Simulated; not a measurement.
## Run report: TiS2, single-point calculation

- system: TiS2 (slab, 12 atoms in the cell)
- method: DFT PBE+D3(BJ), scalar-relativistic, plane waves, PAW, no spin polarisation

The structure derives from an entry of the Crystallography Open Database. It belongs to a series of runs on one base structure; here: the slab at its places in the relaxed adsorbed structure. Figures and captions count atoms from 1; the log counts them from 0 in places.

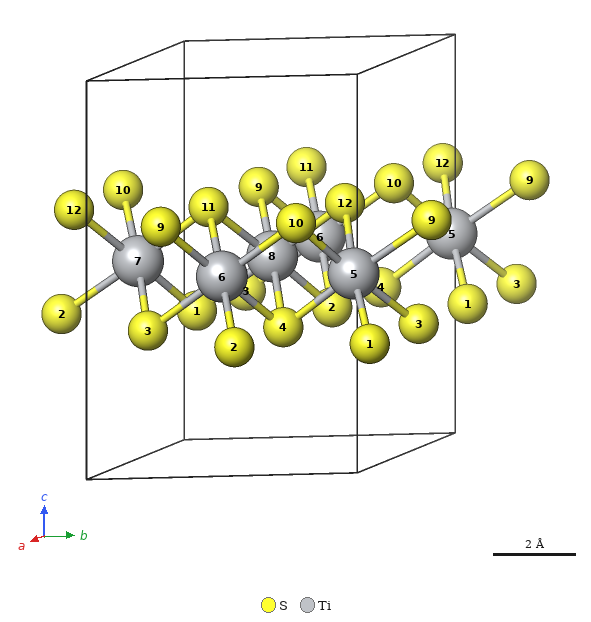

Figure 1. The input geometry (ball-and-stick view of the cell of the calculation, with the vacuum cut short, seen slightly off an axis; bonded neighbours outside the cell are drawn too; atoms are numbered from 1 in the order of the input).

Input
```yaml
crystal:
  lattice:
    - [6.7177132074, 0.0, 0.0]
    - [-3.3588566037, 5.8177102929, 0.0]
    - [0.0, 0.0, 24.4485444476]
  atoms:
    - { symbol: S, position: [0.3333333333, 0.1666666667, 0.3272178438] }
    - { symbol: S, position: [0.3333333333, 0.6666666667, 0.3272178438] }
    - { symbol: S, position: [0.8333333333, 0.1666666667, 0.3272178438] }
    - { symbol: S, position: [0.8333333333, 0.6666666667, 0.3272178438] }
    - { symbol: Ti, position: [-0.0006582374, -0.0137240209, 0.3861737254] }
    - { symbol: Ti, position: [-0.0003777561, 0.499943267, 0.3864897258] }
    - { symbol: Ti, position: [0.5125205532, 0.0142733948, 0.3857627108] }
    - { symbol: Ti, position: [0.4865116259, 0.500276112, 0.3861986978] }
    - { symbol: S, position: [0.1690530794, 0.3357503706, 0.4449191924] }
    - { symbol: S, position: [0.1637639435, 0.8329533513, 0.4450561831] }
    - { symbol: S, position: [0.6666748087, 0.3305525395, 0.4447070389] }
    - { symbol: S, position: [0.6665778608, 0.8337965328, 0.4452576416] }
basis:
  ecutwfc: 420
kpoints:
  mp_grid: { grid: [3, 3, 1] }
hamiltonian:
  xc: pbe
  dispersion: d3bj
scf:
  occupations: { method: gaussian, width: 0.1 }
output:
  forces: true
  eigenvalues: true
  write_density: true
  volumetric_format: npy
efield:
  axis: 3
  dipole_correction: true
  ramp_width: 0.04
```

Machine: 4 threads of Arm Neoverse V2, 24 GiB of memory available, shared host.

Launched with:
```bash
dft run input.yaml --threads 4 --pin off --max-ram 10240MiB --backend cpu --events-out ev --progress --plain --runs-dir out
```

Log
```
Engine: dft, aarch64-unknown-linux-gnu
Pseudopotentials: kind: paw
Pseudopotential: S, paw, valence charge 6, recommended cutoff 420 eV (normal), S.paw
Pseudopotential: Ti, paw, valence charge 12, recommended cutoff 420 eV (normal), Ti.paw
Functional definition: PBE
  parameter kappa = 0.804
  parameter beta = 0.06672455060314922
  exchange = pbe_x(kappa = kappa, mu = beta*pi^2/3)
  correlation = pbe_c(beta = beta)
Crystal: 12 atoms, lattice volume = 955.491 Å³
Basis set: ecut = 420 eV, 18753 PW (Γ), exchange–correlation on 90×90×360 points (8 copies of the dense FFT grid, shifted against one another)
Bands: 60, of which v1, the nominal top of the filled ones, is band 48 counted from 1 (47 counted from 0)
Symmetry: 1 space group operations
Space group: P1 (ITA 1), of the structure as read, at distance tolerance 9.8e-5 Å
k-points: 5 of 9 (time reversal used)
Non-local potential: S, projectors of the file, l = 0: 2, l = 1: 2, l = 2: 2
Non-local potential: Ti, projectors of the file, l = 0: 3, l = 1: 2, l = 2: 3, l = 3: 1
PAW form: soft (Blöchl's): semilocal exchange-correlation on the pseudo side does not see the compensation charge
PAW one-centre angular grid: S, 110 points (default); XC on 64 Gauss nodes
PAW one-centre angular grid: Ti, 590 points (default); XC on 64 Gauss nodes
Initial density: superposition of atomic densities (neutral atoms: chi_scale 0, normalization atom), corrected by the library's trained network
Initial wavefunctions: pseudopotential atomic-orbital guess
Functional: x = pbe(κ = 0.804, μ = 0.2195149727645171), c = pbe(β = 0.06672455060314922)
SCF iter   1: F=—  HF=-17233.995111 eV  |F-HF|=—  |Δ(HF+E_count)|=         —  Δρ=1.47e-3  dr2=3.05e-2  ethr=1.77e-3  p=0.002 e·Å  D=4.50e-4 V/Å  ΔV_dip=-0.01 eV  dr2_dipole=9.86e-7  V_vac-E_F(+/−)=5.82/5.83 eV  ⟨swp⟩=6.0  Hψ=1277  notcnv=0
efield: sawtooth ramp at fractional position 0.8662 (placed from the atoms, in the widest stretch of the axis that holds none; the zero of the levels goes with the place), width 0.0400; the density the first Hamiltonian is built on has a dipole p = 0.002 e·Å; the dipole correction subtracts the counter field D = 4.50e-4 V/Å, which shifts the + side's vacuum level by -0.01 eV against the − side's; the planar-averaged density in the ramp window peaks in size at 5.8e-7 e/Å³
preconditioner: auto → LDOS  [insulator: Δε(μ)=0.196 eV  Ē_g=6.610 eV  σ=0.100 eV  W_gap=0.83  n_scr=80 (ndim 8)  ℏωp=9.6 eV  f_vac=0.728  D(μ)=1.29/eV (n_scr^D=2)  ε∞_Penn≈3.1  β→1.0]
SCF iter   2: F=—  HF=-17234.004861 eV  |F-HF|=—  |Δ(HF+E_count)|=   9.75e-3  Δρ=1.93e-3  dr2=9.70e-2  ethr=3.17e-5  p=0.003 e·Å  D=6.45e-4 V/Å  ΔV_dip=-0.02 eV  dr2_dipole=1.31e-5  V_vac-E_F(+/−)=5.89/5.91 eV  ⟨swp⟩=3.6  Hψ=759  notcnv=0  defer=10
SCF iter   3: F=—  HF=-17233.993908 eV  |F-HF|=—  |Δ(HF+E_count)|=   1.10e-2  Δρ=7.11e-4  dr2=1.10e-2  ethr=3.17e-5  p=0.002 e·Å  D=3.51e-4 V/Å  ΔV_dip=-0.01 eV  dr2_dipole=3.04e-6  V_vac-E_F(+/−)=5.78/5.79 eV  ⟨swp⟩=2.0  Hψ=423  notcnv=0  defer=10
SCF iter   4: F=—  HF=-17233.992654 eV  |F-HF|=—  |Δ(HF+E_count)|=   1.25e-3  Δρ=9.96e-5  dr2=3.22e-4  ethr=1.15e-5  p=0.002 e·Å  D=4.63e-4 V/Å  ΔV_dip=-0.01 eV  dr2_dipole=3.23e-8  V_vac-E_F(+/−)=5.79/5.80 eV  ⟨swp⟩=2.0  Hψ=342  notcnv=0  defer=10
SCF iter   5: F=—  HF=-17233.992575 eV  |F-HF|=—  |Δ(HF+E_count)|=   7.98e-5  Δρ=2.74e-5  dr2=7.91e-6  ethr=3.35e-7  p=0.002 e·Å  D=4.42e-4 V/Å  ΔV_dip=-0.01 eV  dr2_dipole=3.85e-8  V_vac-E_F(+/−)=5.80/5.81 eV  ⟨swp⟩=2.2  Hψ=445  notcnv=0  defer=10
SCF iter   6: F=—  HF=-17233.992651 eV  |F-HF|=—  |Δ(HF+E_count)|=   7.62e-5  Δρ=7.95e-6  dr2=6.28e-7  ethr=8.24e-9  p=0.002 e·Å  D=4.61e-4 V/Å  ΔV_dip=-0.01 eV  dr2_dipole=1.91e-8  V_vac-E_F(+/−)=5.79/5.81 eV  ⟨swp⟩=2.2  Hψ=551  notcnv=0
SCF iter   7: F=-17233.992652 eV  HF=-17233.992651 eV  |F-HF|=4.34e-7  |Δ(HF+E_count)|=   3.26e-7  Δρ=1.98e-6  dr2=3.47e-8  ethr=1.04e-10  p=0.002 e·Å  D=4.50e-4 V/Å  ΔV_dip=-0.01 eV  dr2_dipole=3.06e-9  V_vac-E_F(+/−)=5.79/5.81 eV  ⟨swp⟩=11.6  Hψ=1458  notcnv=0
SCF 1 converged in 7 iterations: F = -17233.992652 eV  dr2 = 3.47e-8
  greatest PAW one-centre occupation: 0.999 electrons in one spin orbital (limit 2), on the Ti atom at site 5 (counted from 0), in its partial waves of l = 0
```

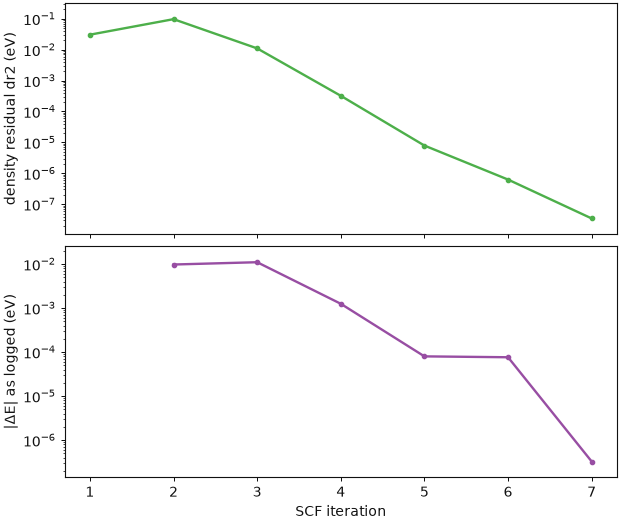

Figure 2. Convergence of the self-consistent field: density residual dr2 and size of the energy change against the SCF iteration. The residual comes down, with one marked jump up, by a factor of about 3, at step 2.

```
SCF converged after 7 iterations
Free energy (F): -17233.992652 eV
Harris-Foulkes:  -17233.992651 eV  (|F-HF|=4.34e-7)
Internal energy: -17233.985049 eV  (E = F + TS)
E sigma→0 (E₀):  -17233.988850 eV
Entropy (-TS):   -0.007602 eV (-0.634 meV/atom)
Fermi energy:    -2.548984 eV
Dipole field:    D = 0.000484 V/Å  (p = 0.002556 e·Å, saw-weighted, corrected)
Work function:   Φ+ = 5.7942 eV   Φ− = 5.8060 eV
Levels:          The Fermi level and band energies are counted from a zero that moves with the ramp; work functions are not
--- Per-component energies (eV) ---
  E_band       = -1845.862563
  E_kinetic    = 1944.467546
  E_local      = -65903.823171  (includes V_loc(G=0)·N_el)
  E_nonlocal   = 251.234118
  E_hartree    = 31884.495881
  E_xc         = -1170.446338
  E_vxc        = -1191.924651  (∫ρ·V_xc dr)
  E_paw        = -8987.728736  (= ΣΔE_a)
  E_vpaw       = -714.810057  (= ΣTr[D̂ρ^β])
  E_aug_tail   = 0.000521  (compensation charges beyond the density's cutoff)
  E_efield     = 0.000001  (sawtooth field / dipole correction)
  E_vefield    = 0.000125  (∫n·V_field dr)
  E_ewald      = 24751.163771
  E_disp       = -3.348642  (pairwise vdW)
  E_smearing   = -0.007602  (= −TS)
  E_closure    = -0.000000  (closes the sum)
  Σ components = -17233.992652   (vs F -17233.992652, Δ=0.00e0)
--- Forces (eV/Å), atoms counted from 1 ---
  atom   1  S     -0.02535932     0.00727215     0.04415821
  atom   2  S      0.05352799    -0.18240220    -0.01246573
  atom   3  S     -0.16549867     0.03470759    -0.02013981
  atom   4  S      0.10378792     0.14453602    -0.01042970
  atom   5  Ti    -0.05905927    -0.02705520    -0.02421053
  atom   6  Ti     0.03434251     0.01328734    -0.10185921
  atom   7  Ti     0.07751232    -0.09289705    -0.01179652
  atom   8  Ti     0.00902277     0.08161526    -0.04291975
  atom   9  S      0.00199705     0.06198801     0.09591451
  atom  10  S     -0.04964289     0.00013891     0.05821345
  atom  11  S      0.02046856    -0.02773374     0.14381557
  atom  12  S     -0.00109781    -0.01345776    -0.11837081
  max |Σ_I F_I| component: 9.03e-5 eV/Å
--- Band table (eV; the first three rows and the last of 5) ---
  k-point 0: bands = ["-60.0753", "-60.0222", "-60.0128", "-60.0102", "-36.3894", "-36.3886", "-36.3723", "-36.3134", "-36.2692", "-36.2682", "-36.2533", "-36.2432", "-36.2347", "-36.2323", "-36.2229", "-36.2226", "-16.1432", "-14.9435", "-14.6292", "-14.6224", "-14.5998", "-14.3825", "-14.3791", "-14.3603", "-7.8293", "-7.8089", "-7.8044", "-7.2002", "-6.6606", "-6.6454", "-6.6452", "-5.4357", "-5.4316", "-5.4117", "-5.1984", "-5.1959", "-5.1883", "-5.1567", "-5.1538", "-4.4718", "-4.4709", "-4.4659", "-4.0404", "-3.8182", "-3.8167", "-3.8056", "-2.6578", "-2.6508", "-2.4715", "-2.1886", "-2.1826", "-1.9354", "-1.9317", "-1.4134", "-0.8428", "-0.8307", "-0.8288", "-0.4114", "-0.4111", "-0.4090"]
  k-point 1: bands = ["-60.0749", "-60.0208", "-60.0138", "-60.0111", "-36.3746", "-36.3600", "-36.3463", "-36.3118", "-36.2912", "-36.2715", "-36.2597", "-36.2508", "-36.2452", "-36.2371", "-36.2343", "-36.2291", "-15.8152", "-15.0456", "-14.8277", "-14.6059", "-14.5883", "-14.5652", "-14.4275", "-14.4078", "-7.3021", "-7.2732", "-6.9440", "-6.8262", "-6.6761", "-6.6299", "-6.4016", "-5.9641", "-5.8036", "-5.4847", "-5.4678", "-5.3069", "-5.2966", "-5.0918", "-5.0639", "-4.9560", "-4.9031", "-4.4314", "-4.3884", "-4.2785", "-4.0251", "-3.7908", "-3.5426", "-3.3151", "-2.2725", "-1.8786", "-1.6988", "-1.6303", "-1.1478", "-1.0015", "-0.8757", "-0.8074", "-0.7603", "-0.5937", "-0.5449", "-0.5168"]
  k-point 2: bands = ["-60.0749", "-60.0201", "-60.0154", "-60.0102", "-36.3743", "-36.3604", "-36.3462", "-36.3119", "-36.2923", "-36.2700", "-36.2595", "-36.2501", "-36.2462", "-36.2394", "-36.2331", "-36.2284", "-15.8152", "-15.0462", "-14.8281", "-14.6000", "-14.5934", "-14.5643", "-14.4250", "-14.4112", "-7.2989", "-7.2775", "-6.9437", "-6.8264", "-6.6766", "-6.6285", "-6.4020", "-5.9655", "-5.8037", "-5.4798", "-5.4713", "-5.3072", "-5.2973", "-5.0880", "-5.0671", "-4.9580", "-4.9003", "-4.4349", "-4.3844", "-4.2790", "-4.0215", "-3.7930", "-3.5416", "-3.3187", "-2.2694", "-1.8748", "-1.7000", "-1.6299", "-1.1492", "-1.0008", "-0.8830", "-0.8042", "-0.7589", "-0.5950", "-0.5375", "-0.5214"]
  k-point 4: bands = ["-60.0749", "-60.0210", "-60.0129", "-60.0118", "-36.3738", "-36.3609", "-36.3465", "-36.3119", "-36.2911", "-36.2718", "-36.2592", "-36.2510", "-36.2447", "-36.2368", "-36.2347", "-36.2296", "-15.8152", "-15.0458", "-14.8278", "-14.6024", "-14.5914", "-14.5653", "-14.4261", "-14.4094", "-7.3001", "-7.2760", "-6.9431", "-6.8265", "-6.6766", "-6.6293", "-6.4015", "-5.9658", "-5.8037", "-5.4816", "-5.4699", "-5.3065", "-5.2976", "-5.0897", "-5.0649", "-4.9548", "-4.9043", "-4.4327", "-4.3865", "-4.2789", "-4.0234", "-3.7920", "-3.5420", "-3.3170", "-2.2708", "-1.8764", "-1.7002", "-1.6301", "-1.1478", "-1.0021", "-0.8780", "-0.8065", "-0.7592", "-0.5946", "-0.5419", "-0.5176"]
```

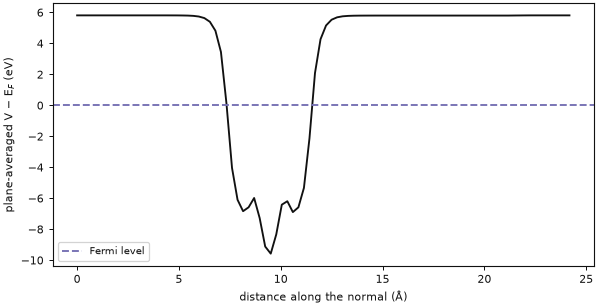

Figure 3. Plane average of the electrostatic potential energy of an electron across the cell, from the Fermi level. The vacuum level lies 5.79 eV above the Fermi level.

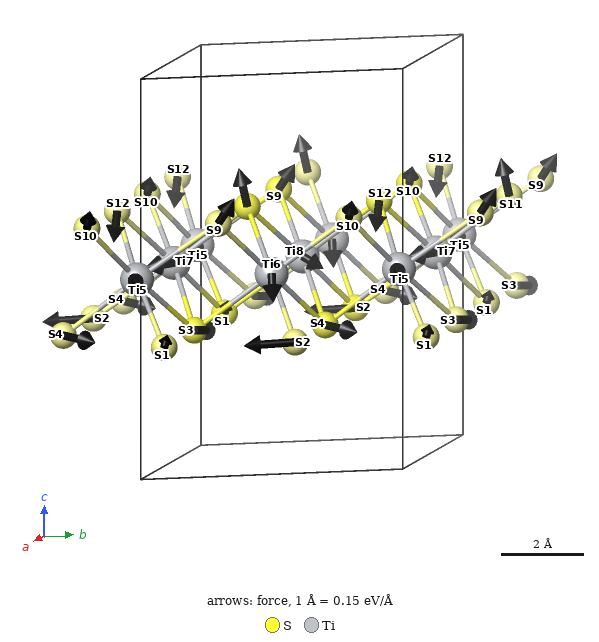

Figure 4. Forces on the atoms as black arrows (ball-and-stick view of the cell of the calculation, with the vacuum cut short, seen slightly off an axis; neighbours outside the cell are drawn fainter; atoms are numbered from 1 in the order of the input). The largest act on S2 (0.19 eV/Å); S4 (0.18 eV/Å); S3 (0.17 eV/Å); S11 (0.15 eV/Å), among others. The geometry is not a stationary point of this energy.

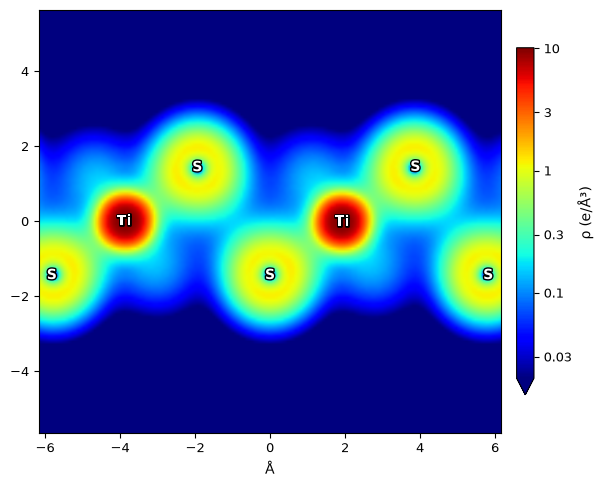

Figure 5. Valence charge density (pseudo) on the (110) plane of the calculation cell, a cut from vacuum to vacuum. Ti–S (2.40 Å): the density is about 0.5 e/Å³ at the midpoint. The density dies away to nearly zero in the vacuum. Core electrons are frozen (PAW), so the fields are smoothed inside the atomic spheres.

Results in brief

```json
{"quantity": "outcome", "value": "converged"}
{"quantity": "electrons treated", "value": "96"}
{"quantity": "free energy", "value": "−17233.9927 eV"}
{"quantity": "work function, top face", "value": "5.79 eV"}
{"quantity": "work function, bottom face", "value": "5.81 eV"}
{"quantity": "Fermi energy", "value": "−2.549 eV"}
{"quantity": "gap on the k-point mesh", "value": "0.18 eV"}
{"quantity": "work function (upper face)", "value": "5.79 eV"}
{"quantity": "largest force (length of the vector)", "value": "0.191 eV/Å"}
{"quantity": "wall time", "value": "8.1 s (CPU time 31 s)"}
{"quantity": "peak memory", "value": "1.5 GiB"}
```
